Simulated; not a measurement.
Run report: InP3, single-point calculation (part 1 of 2)

- system: InP3 (slab, 24 atoms in the cell)
- method: DFT PBEsol, scalar-relativistic, plane waves, PAW, no spin polarisation

The structure derives from an entry of the Crystallography Open Database. It belongs to a series of runs on one base structure; here: (1 1 0) slab cut from the bulk. Figures and captions count atoms from 1; the log counts them from 0 in places.

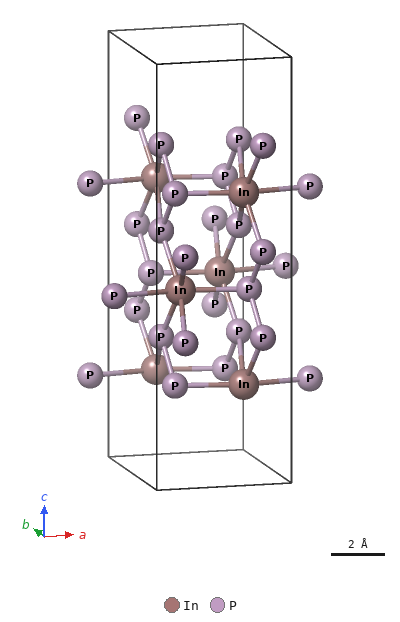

**Figure 1.** The structure as given in the input (ball-and-stick view of the cell of the calculation, with the vacuum cut short, seen slightly off an axis; bonded neighbours outside the cell are drawn too). An atom can appear more than once, as a periodic image.

Summary

- outcome: converged
- electrons treated: 168
- free energy: −46468.7682 eV
- work function, top face: 5.33 eV
- work function, bottom face: 4.35 eV
- Fermi energy: 1.267 eV
- gap on the k-point mesh: none (metallic)
- work function (upper face): 5.33 eV
- largest force (length of the vector): 2.553 eV/Å
- hardware: 2 threads of Intel Xeon @ 2.50GHz (Skylake/Cascade Lake), 32 GiB of memory available, shared host
- wall time: 4 min (CPU time 7.7 min)
- peak memory: 2.5 GiB

Notes

The program warns: the exchange-correlation potential is rough where the density is thin.

The input
```yaml
crystal:
  lattice:
    - [5.3996121304, 0.0, 0.0]
    - [0.5754330397, 7.8158565977, 0.0]
    - [0.0, 0.0, 24.4862865584]
  atoms:
    - { symbol: In, position: [0.7267210885, 0.2267210885, 0.3062938916] }
    - { symbol: In, position: [0.2732789115, 0.7732789115, 0.3062938916] }
    - { symbol: P, position: [0.758807372, 0.7052891173, 0.3062938916] }
    - { symbol: P, position: [0.241192628, 0.2947108827, 0.3062938916] }
    - { symbol: P, position: [0.2052891173, 0.4820482447, 0.3740327779] }
    - { symbol: P, position: [0.7947108827, 0.5179517553, 0.3740327779] }
    - { symbol: P, position: [0.2052891173, 0.9820482447, 0.3902720397] }
    - { symbol: P, position: [0.7947108827, 0.0179517553, 0.3902720397] }
    - { symbol: In, position: [0.7267210885, 0.7267210885, 0.458010926] }
    - { symbol: In, position: [0.2732789115, 0.2732789115, 0.458010926] }
    - { symbol: P, position: [0.758807372, 0.2052891173, 0.458010926] }
    - { symbol: P, position: [0.241192628, 0.7947108827, 0.458010926] }
    - { symbol: P, position: [0.2052891173, 0.9820482447, 0.5257498123] }
    - { symbol: P, position: [0.7947108827, 0.0179517553, 0.5257498123] }
    - { symbol: P, position: [0.2052891173, 0.4820482447, 0.541989074] }
    - { symbol: P, position: [0.7947108827, 0.5179517553, 0.541989074] }
    - { symbol: In, position: [0.7267210885, 0.2267210885, 0.6097279603] }
    - { symbol: In, position: [0.2732789115, 0.7732789115, 0.6097279603] }
    - { symbol: P, position: [0.758807372, 0.7052891173, 0.6097279603] }
    - { symbol: P, position: [0.241192628, 0.2947108827, 0.6097279603] }
    - { symbol: P, position: [0.2052891173, 0.4820482447, 0.6774668466] }
    - { symbol: P, position: [0.7947108827, 0.5179517553, 0.6774668466] }
    - { symbol: P, position: [0.2052891173, 0.9820482447, 0.6937061084] }
    - { symbol: P, position: [0.7947108827, 0.0179517553, 0.6937061084] }
basis:
  ecutwfc: 420
kpoints:
  mp_grid: { grid: [7, 5, 1] }
hamiltonian:
  xc: pbesol
scf:
  occupations: { method: gaussian, width: 0.1 }
output:
  forces: true
  stress: true
  eigenvalues: true
  write_density: true
  write_potential: true
  elf: true
  volumetric_format: npy
efield:
  axis: 3
  dipole_correction: true
  ramp_width: 0.04
```

Run as:
```bash
dft run input.yaml --threads 2 --pin off --max-ram 5120MiB --backend cpu --events-out ev --progress --plain --runs-dir out
```

Log
```
Engine: dft, x86_64-unknown-linux-gnu
Pseudopotentials: kind: paw
Pseudopotential: In, paw, valence charge 13, recommended cutoff 420 eV (normal), In.paw
Pseudopotential: P, paw, valence charge 5, recommended cutoff 420 eV (normal), P.paw
Functional definition: PBEsol
  exchange = pbesol_x
  correlation = pbesol_c
Crystal: 24 atoms, lattice volume = 1033.385 Å³
Basis set: ecut = 420 eV, 20119 PW (Γ), exchange–correlation on 80×108×360 points (8 copies of the dense FFT grid, shifted against one another)
Bands: 108, of which v1, the nominal top of the filled ones, is band 84 counted from 1 (83 counted from 0)
Symmetry: 2 space group operations
Space group: P2 (ITA 3), of the structure as read, at distance tolerance 1.0e-4 Å
k-points: 18 of 35
Non-local potential: In, projectors of the file, l = 0: 2, l = 1: 2, l = 2: 2, l = 3: 2
Non-local potential: P, projectors of the file, l = 0: 2, l = 1: 2, l = 2: 2
PAW form: soft (Blöchl's): semilocal exchange-correlation on the pseudo side does not see the compensation charge
PAW frozen core: In, regenerated for the run's functional, and the local potential with it (the file was generated under x = pbe(κ = 0.804, μ = 0.2195149727645171), c = pbe(β = 0.06672455060314922))
PAW frozen core: P, regenerated for the run's functional, and the local potential with it (the file was generated under x = pbe(κ = 0.804, μ = 0.2195149727645171), c = pbe(β = 0.06672455060314922))
PAW one-centre angular grid: In, 590 points (default); XC on 64 Gauss nodes
PAW one-centre angular grid: P, 110 points (default); XC on 64 Gauss nodes
Initial density: superposition of atomic densities (neutral atoms: chi_scale 0, normalization atom), corrected by the library's trained network
Initial wavefunctions: pseudopotential atomic-orbital guess
Functional: x = pbesol(κ = 0.804, μ = 0.12345679012345678), c = pbesol(β = 0.046)
SCF iter   1: F=—  HF=-46468.881185 eV  |F-HF|=—  |Δ(HF+E_count)|=         —  Δρ=4.72e-3  dr2=2.31e0  ethr=1.77e-3  p=-0.256 e·Å  D=-4.48e-2 V/Å  ΔV_dip=1.10 eV  dr2_dipole=1.33e0  V_vac-E_F(+/−)=5.44/4.35 eV  ⟨swp⟩=9.3  Hψ=10609  notcnv=0  defer=52
efield: sawtooth ramp at fractional position 0.9800 (placed from the atoms, in the widest stretch of the axis that holds none; the zero of the levels goes with the place), width 0.0400; the density the first Hamiltonian is built on has a dipole p = -0.256 e·Å; the dipole correction subtracts the counter field D = -4.48e-2 V/Å, which shifts the + side's vacuum level by +1.10 eV against the − side's; the planar-averaged density in the ramp window peaks in size at 1.9e-5 e/Å³
preconditioner: auto → LDOS  [metal: Δε(μ)=0.022 eV  Ē_g=11.157 eV  σ=0.100 eV  W_gap=0.12  n_scr=142 (ndim 8)  ℏωp=15.0 eV  f_vac=0.472  D(μ)=11.01/eV (n_scr^D=40)  β→1.0]
SCF iter   2: F=—  HF=-46468.779401 eV  |F-HF|=—  |Δ(HF+E_count)|=   1.02e-1  Δρ=1.96e-3  dr2=1.22e-1  ethr=1.37e-3  p=-0.223 e·Å  D=-3.91e-2 V/Å  ΔV_dip=0.96 eV  dr2_dipole=2.02e-2  V_vac-E_F(+/−)=5.34/4.38 eV  ⟨swp⟩=1.9  Hψ=2303  notcnv=0  defer=227
SCF iter   3: F=—  HF=-46468.772069 eV  |F-HF|=—  |Δ(HF+E_count)|=   7.33e-3  Δρ=8.92e-4  dr2=4.16e-2  ethr=7.24e-5  p=-0.228 e·Å  D=-4.00e-2 V/Å  ΔV_dip=0.98 eV  dr2_dipole=9.73e-3  V_vac-E_F(+/−)=5.34/4.36 eV  ⟨swp⟩=2.0  Hψ=2856  notcnv=0  defer=289
SCF iter   4: F=—  HF=-46468.768465 eV  |F-HF|=—  |Δ(HF+E_count)|=   3.60e-3  Δρ=3.11e-4  dr2=6.00e-3  ethr=2.48e-5  p=-0.228 e·Å  D=-4.00e-2 V/Å  ΔV_dip=0.98 eV  dr2_dipole=1.50e-3  V_vac-E_F(+/−)=5.33/4.35 eV  ⟨swp⟩=2.2  Hψ=2504  notcnv=0  defer=289
SCF iter   5: F=—  HF=-46468.767999 eV  |F-HF|=—  |Δ(HF+E_count)|=   4.66e-4  Δρ=1.37e-4  dr2=6.83e-4  ethr=3.57e-6  p=-0.228 e·Å  D=-4.00e-2 V/Å  ΔV_dip=0.98 eV  dr2_dipole=1.70e-6  V_vac-E_F(+/−)=5.33/4.35 eV  ⟨swp⟩=2.1  Hψ=2499  notcnv=0  defer=289
SCF iter   6: F=—  HF=-46468.767913 eV  |F-HF|=—  |Δ(HF+E_count)|=   8.66e-5  Δρ=5.11e-5  dr2=9.98e-5  ethr=4.07e-7  p=-0.228 e·Å  D=-4.00e-2 V/Å  ΔV_dip=0.98 eV  dr2_dipole=5.31e-7  V_vac-E_F(+/−)=5.33/4.35 eV  ⟨swp⟩=2.0  Hψ=2550  notcnv=0  defer=289
SCF iter   7: F=—  HF=-46468.768160 eV  |F-HF|=—  |Δ(HF+E_count)|=   2.47e-4  Δρ=1.73e-5  dr2=1.13e-5  ethr=5.94e-8  p=-0.229 e·Å  D=-4.00e-2 V/Å  ΔV_dip=0.98 eV  dr2_dipole=1.67e-7  V_vac-E_F(+/−)=5.33/4.35 eV  ⟨swp⟩=2.1  Hψ=2825  notcnv=0  defer=167
SCF iter   8: F=—  HF=-46468.768159 eV  |F-HF|=—  |Δ(HF+E_count)|=   7.50e-7  Δρ=5.98e-6  dr2=6.44e-7  ethr=6.72e-9  p=-0.229 e·Å  D=-4.00e-2 V/Å  ΔV_dip=0.98 eV  dr2_dipole=1.62e-8  V_vac-E_F(+/−)=5.33/4.35 eV  ⟨swp⟩=2.0  Hψ=2541  notcnv=0  defer=167
SCF iter   9: F=—  HF=-46468.768159 eV  |F-HF|=—  |Δ(HF+E_count)|=   9.88e-8  Δρ=2.51e-6  dr2=1.21e-7  ethr=5.95e-11  p=-0.229 e·Å  D=-4.00e-2 V/Å  ΔV_dip=0.98 eV  dr2_dipole=9.48e-9  V_vac-E_F(+/−)=5.33/4.35 eV  ⟨swp⟩=23.0  Hψ=20993  notcnv=0
SCF iter  10: F=-46468.768159 eV  HF=-46468.768159 eV  |F-HF|=7.60e-9  |Δ(HF+E_count)|=   6.47e-8  Δρ=9.34e-7  dr2=1.67e-8  ethr=5.95e-11  p=-0.229 e·Å  D=-4.00e-2 V/Å  ΔV_dip=0.98 eV  dr2_dipole=3.43e-9  V_vac-E_F(+/−)=5.33/4.35 eV  ⟨swp⟩=10.7  Hψ=13291  notcnv=0
SCF 1 converged in 10 iterations: F = -46468.768159 eV  dr2 = 1.67e-8
  greatest PAW one-centre occupation: 0.983 electrons in one spin orbital (limit 2), on the In atom at site 1 (counted from 0), in its partial waves of l = 2
```

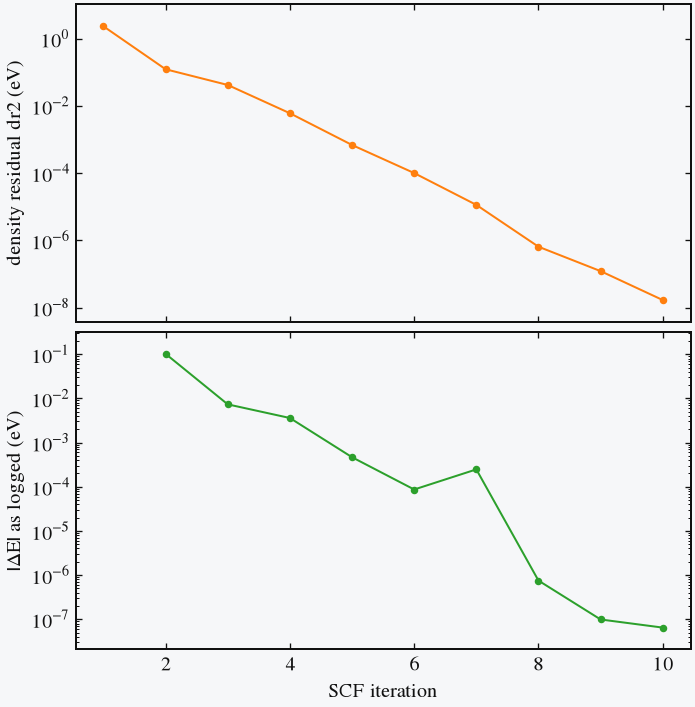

**Figure 2.** Convergence of the self-consistent field: density residual dr2 and size of the energy change against the SCF iteration. The residual falls at every step.

```
WARN: The output density's exchange-correlation potential varies sharply where the density is thin. Do not read a vacuum level from v_tot or v_xc, or from such a field of the output density. On a cell that repeats whose density bears no net charge and no dipole along the vacuum's axis use v_es (v_loc + v_h of the components); under efield.dipole_correction with no amplitude use v_es + v_field, which holds any external_charges[].barrier, or the levels of the report's work_function block, which leave it out; under a non-zero efield.amplitude the vacuum is tilted and has no level; on a cell that repeats and bears such a dipole with no correction it is tilted too, and efield.dipole_correction with no amplitude gives each side of its ramp a level where efield: is served; in a cell that repeats whose density bears a net charge (total_charge, or a fill off its count) it is curved and has none; of a slab under crystal.periodic whose density bears no net charge use v_es, which has a level on each side, short of where the two are joined; of another it falls or rises all the way out and has none; of a slab beside external_charges read slab_vacuum_level instead, which it has where they leave it neutral. The grid or the basis barely resolves most such structure, and the values can differ between equally converged runs; as a rule a tighter scf.convergence.dr2_threshold does not remove it. Where the density itself ripples (under the LDA too) a higher basis.ecutwfc lessens it. The files hold the spikes' plane waves up to the density's cutoff. Files: v_tot_of_output_density and the like, and their columns of v_z.tsv (output.write_potential); v_xc_of_output_density and the like, and their columns of v_comp_z.tsv (output.write_potential_components). Measured: with its Gaussian average of σ = 0.25 Å subtracted twice, the exchange-correlation potential is over 0.1 eV at 52 of the grid points where the equally averaged density (valence and model cores) is under 1e-3 e/Å³, and 0.171 eV at the most among them, at an averaged density of 9.4e-9 e/Å³. See output.write_potential in the manual, Limitations
SCF converged after 10 iterations
Free energy (F): -46468.768159 eV
Harris-Foulkes:  -46468.768159 eV  (|F-HF|=7.60e-9)
Internal energy: -46468.703787 eV  (E = F + TS)
E sigma→0 (E₀):  -46468.735973 eV
Entropy (-TS):   -0.064372 eV (-2.682 meV/atom)
Fermi energy:    1.267258 eV
Dipole field:    D = -0.039983 V/Å  (p = -0.228335 e·Å, saw-weighted, corrected)
Work function:   Φ+ = 5.3286 eV   Φ− = 4.3495 eV
Levels:          The Fermi level and band energies are counted from a zero that moves with the ramp; work functions are not
--- Per-component energies (eV) ---
  E_band       = -1234.948686
  E_kinetic    = 2700.106439
  E_local      = -82769.202355  (includes V_loc(G=0)·N_el)
  E_nonlocal   = 2823.309100
  E_hartree    = 39819.587823
  E_xc         = -2366.676490
  E_vxc        = -1675.605260  (∫ρ·V_xc dr)
  E_paw        = -34475.809786  (= ΣΔE_a)
  E_vpaw       = -1950.284352  (= ΣTr[D̂ρ^β])
  E_aug_tail   = 0.000206  (compensation charges beyond the density's cutoff)
  E_efield     = 0.004565  (sawtooth field / dipole correction)
  E_vefield    = -2.441040  (∫n·V_field dr)
  E_ewald      = 27797.731565
  E_core_change = 2.245144  (= ΣΔE_core)
  E_smearing   = -0.064372  (= −TS)
  E_closure    = -0.000000  (closes the sum)
  Σ components = -46468.768159   (vs F -46468.768159, Δ=0.00e0)
```
